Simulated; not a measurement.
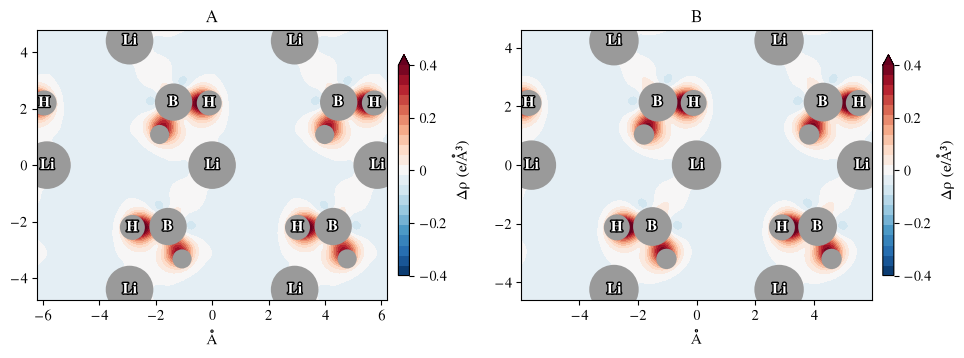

LiBH$_{4}$: deformation density on the (101) plane of the conventional cell at two volumes, with the same fractional coordinates and one colour scale. Grey discs cover the cores.

Space group Ama2. The cell comes from a database of computed structures, not from a measurement.

Level of theory: DFT PBE, scalar-relativistic, plane waves, PAW.

Question: Which panel is the larger cell, by how much, and what changes?

Answer: A is the larger cell: A has 112 % of the volume of B.
- The pressure is 0.2 GPa in B and −5.0 GPa in A.
- Bader charges in B: Li +0.90, B +1.63 and H −0.63 e; in A: Li +0.91, B +1.55 and H −0.61 e.
- The rearranged charge is 0.16 e an atom in B and 0.16 e in A.
- The scaled cell isn't relaxed: forces reach 0.8 eV/Å.

Run times: 55 s (base cell) and 51 s (scaled cell), on 4 threads of Arm Neoverse N1 (shared host).
